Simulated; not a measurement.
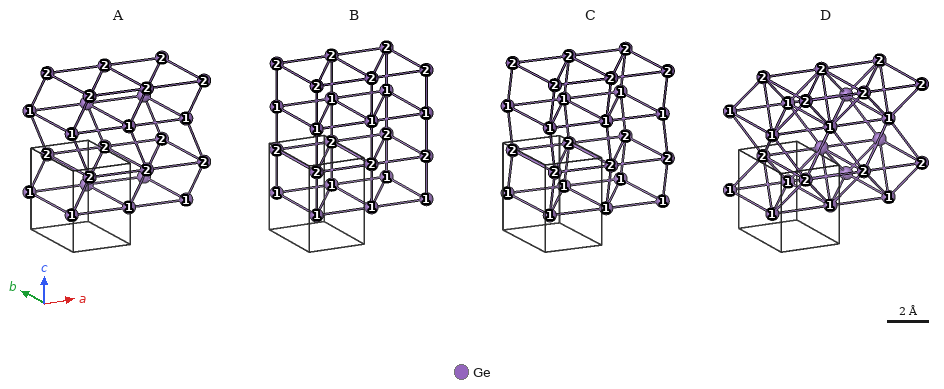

4 geometries from one relaxation of a crystal of Ge (set up in Cmcm), in shuffled order. A ball-and-stick model of the cell of the calculation, repeated 3 × 2 × 2 with one cell outlined, seen from a free direction.

The run lets cell and atoms move.

Method: Kohn-Sham DFT of a periodic cell, PBEsol with D4, built-in PAW. Settings: plane-wave cutoff 420 eV; k-point mesh 10 × 10 × 6; occupations fermi-dirac; smearing width 0.05 eV; no spin polarisation; cell and atoms relaxed; force threshold 0.01 eV/Å; at most 40 steps.

Q: Put them in the order of the run, from the start to the converged end.

A: D, A, C, B. They are steps 0, 8, 10, 18, at +75.8 meV per atom, +44.5 meV per atom, +9.3 meV per atom relative to the last. The largest moves relative to the cell, 0.81 Å, are those of Ge1 and Ge2. Ge1 goes along [1 −1 0]. Cell: a = b 2.991 → 2.827 Å (−5.5 %), c 4.728 → 5.180 Å (+9.6 %), γ 120.3° → 120.0°. Volume −1.8 %. Near-neighbour distances that change, for instance: Ge1–Ge2 2.924 → 3.833 Å, Ge1–Ge2 (another image) 2.928 → 2.590 Å, Ge1–Ge1 2.991 → 2.827 Å. Within 0.06 Å the space group is P6_3/mmc at the start and P6/mmm at the end; at a tighter tolerance it can be lower. The energy falls by 75.8 meV per atom in 16 accepted moves (18 points after the start). Largest force component: 0.00059 eV/Å at the start, 0.00026 eV/Å at the end. Pressure: −1.43 GPa at the start and 0.00 GPa at the end. The SCF was repeated twice at an unchanged geometry on a basis and grid sized afresh for the cell, which shifted the energy by 0.3 meV per atom at most. The run took 43 s on 2 threads of Arm Neoverse V1 (shared host), peak memory 0.36 GiB.
